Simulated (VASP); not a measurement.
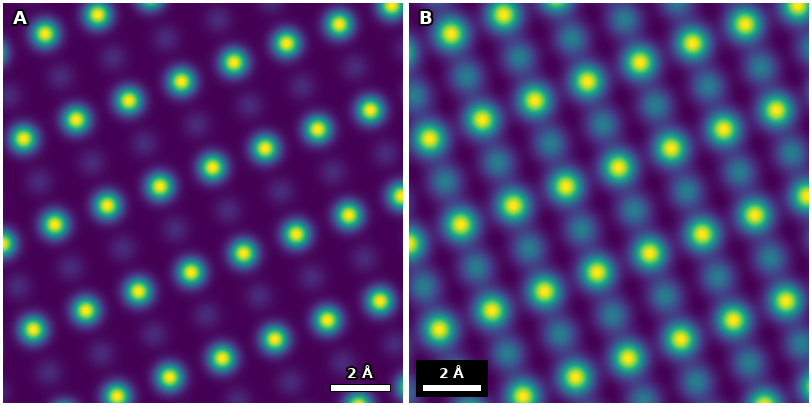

Two simulated images of the same area of InP (Fm-3m, No. 225) along [211], with a probe of 0.75 Å. One is incoherent Z contrast (Z^1.8 per atom), the other the projected potential of neutral atoms blurred by the probe (iDPC-like, thin sample). Brightness is counted from the darkest point of the image. Atomic positions: a cell listed in the Materials Project, as set up for an electronic-structure calculation.

Q: Which panel is which, and how can one tell?

A is the Z-contrast image and B the potential image. The columns of 1 P per repeat reach about 12 % of the brightest peak (1 In) in A but about 41 % in B, mainly since the potential grows much more slowly with atomic number.

Time and hardware: the PBE single point behind this (2 atoms in its input) took 12 s on one MPI rank of Intel Xeon 6975P-C (Granite Rapids). Command: `mpirun -np 1 vasp_std > vasp.out`. The host was shared with other jobs, which can slow a run.
